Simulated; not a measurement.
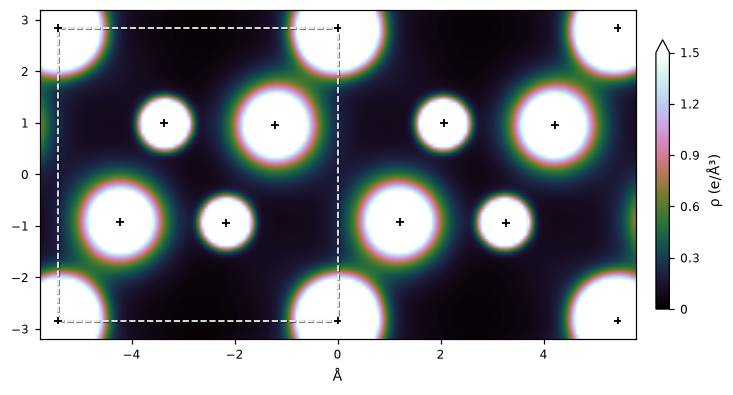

The valence charge density (pseudo) on a plane through atoms (crosses mark nuclei in the plane).

Method: Kohn-Sham DFT of a periodic cell, PBE, built-in PAW.

Candidates:
A. Ba₂NCl, a = 4.08 Å, b = 4.08 Å, c = 22.63 Å, α = 90.00°, β = 90.00°, γ = 120.00°. Space group R-3m; a cell that goes back to a database of computed crystals (as listed there, or changed since), not necessarily the ambient phase.
B. AgO, a = 3.40 Å, b = 3.40 Å, c = 5.50 Å, α = 75.02°, β = 75.02°, γ = 61.45°. Space group P1; changed on purpose from its base cell (atoms moved at random by about 0.05 A); not relaxed (largest force 1.4 eV/Å); computed pressure about 5 GPa in this cell.
C. Li₂ZrN₂, a = 3.28 Å, b = 3.28 Å, c = 5.43 Å, α = 90.00°, β = 90.00°, γ = 120.00°. Space group P1; a structure from a database of computed crystals, not necessarily the ambient phase; changed on purpose from its base cell (atoms moved at random by about 0.05 A); not relaxed (largest force 0.6 eV/Å).

Q: Which candidate gave the map?

A: Candidate C: Li₂ZrN₂ on the (110) plane of the conventional cell, which holds Zr, N and Li. Li–N (2.06 Å): ρ is about 0.35 e/Å³ halfway. Zr–N (2.24 Å): ρ is about 0.54 e/Å³ halfway.

Run times: 3 timed runs behind this (PBE single point; inputs of 4 to 5 atoms) took 7.6 to 19 s of wall time each, on 2 threads of Intel Xeon at 2.7 GHz. Launch command: `dft run input.yaml --threads 2 --pin off --max-ram 5120MiB --backend cpu --events-out ev --progress --plain --runs-dir out`. The hosts were shared, so the times are rough. The program was a development build.
